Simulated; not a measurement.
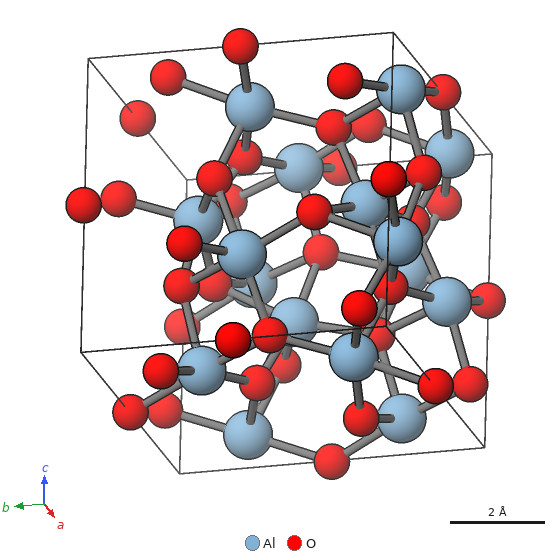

We look at a ball-and-stick model of the crystal from a general direction. Lines trace the edges of the supercell. The host is Al₂O₃, in a cell of 40 sites, and the cell carries a charge of +2.

Where does the cell differ from the host, and how?

Answer. An oxygen vacancy. Around the empty site lie four Al and two O at about 2.1 to 2.4 Å.

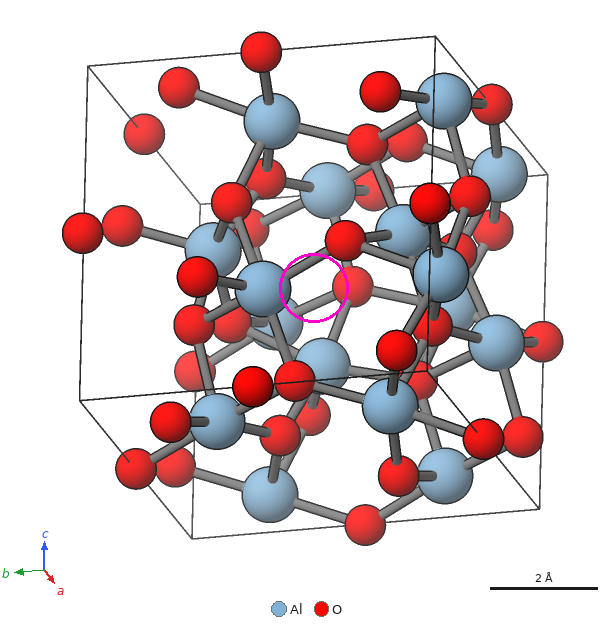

The same cell with a ring at the defect's site.

The atoms were relaxed in the host's cell with the program, DFT PBEsol, scalar-relativistic, plane waves, PAW.

Timing: the PBEsol relaxation behind this (39 atoms in its input) took 33 s (wall time) on 4 threads of Arm Neoverse V1, with a peak memory of 0.89 GiB. The machine was shared with other jobs. The program was a development build.
